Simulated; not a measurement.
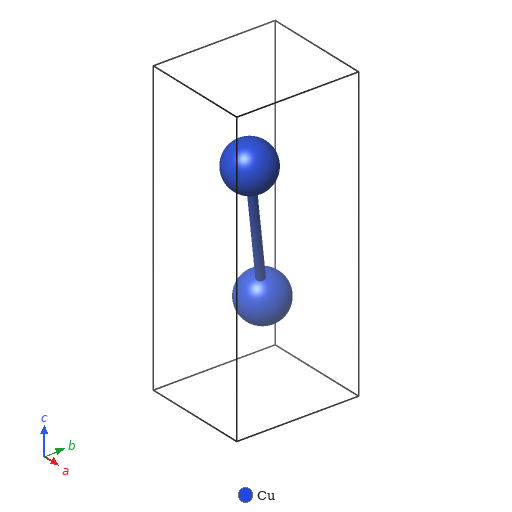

System: Cu, space group P6_3/mmc (No. 194). The picture shows the conventional cell.

The given structure:
```
Cu
1.0
     2.53050    0.00000    0.00000
    -1.26530    2.19150    0.00000
     0.00000    0.00000    4.12990
Cu
2
Direct
  0.33333 0.66667 0.25000
  0.66667 0.33333 0.75000
```

Calculation: volume, enthalpy and cell of a crystal along a series of hydrostatic pressures at zero temperature, keeping its symmetry; changes are against the given cell; the k mesh follows the cell and the gap; plane waves with PAW datasets, Γ-centred k mesh. Level: r2SCAN, no spin polarisation.

wave cutoff 500 eV; occupations Gaussian; k mesh at zero pressure 18×18×10; smearing width at zero pressure 0.1 eV.

The change of b equals the change of a.

What does the calculation give for the volume change and change of a against applied pressure? The applied pressure takes the values −1, 0, 1, 4, 12, 25, 50, 90 GPa.

The volume change falls from 0.66 % at applied pressure −1 GPa to −24.31 % at 90 GPa. The change of a falls from 0.22 % at applied pressure −1 GPa to −8.95 % at 90 GPa. The solid is metallic at every point.

```csv
applied pressure (GPa),volume change (%),change of a (%)
-1,0.66,0.22
0,0.00,0.00
1,-0.59,-0.20
4,-2.31,-0.78
12,-6.13,-2.09
25,-10.92,-3.79
50,-17.41,-6.26
90,-24.31,-8.95
```

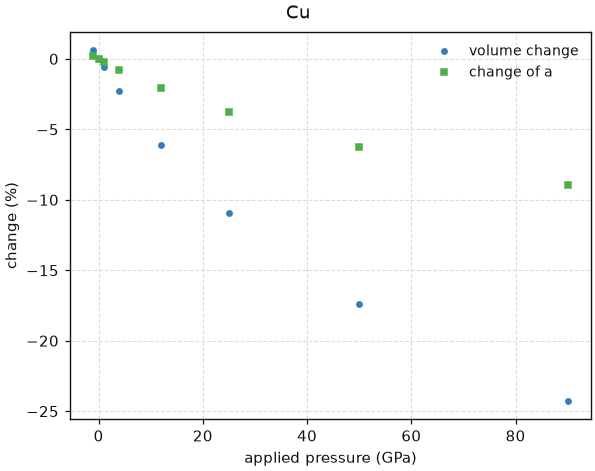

Caveats: far from the equilibrium volume.

Timing: 8 timed runs behind this (inputs of 2 atoms) needed 46 s to 4.1 min of wall time each (median 97 s), on one thread of AMD EPYC 7R43 (Zen 3) or Intel Xeon at 2.5 GHz (Skylake/Cascade Lake). Of these: r2SCAN cell relaxation, 46 s. Launch command: `dft run input.yaml --threads 1 --pin off --max-ram 2560MiB --backend cpu --events-out ev --progress --plain --runs-dir out`. The hosts were shared, so the times are rough. The program was a development build.
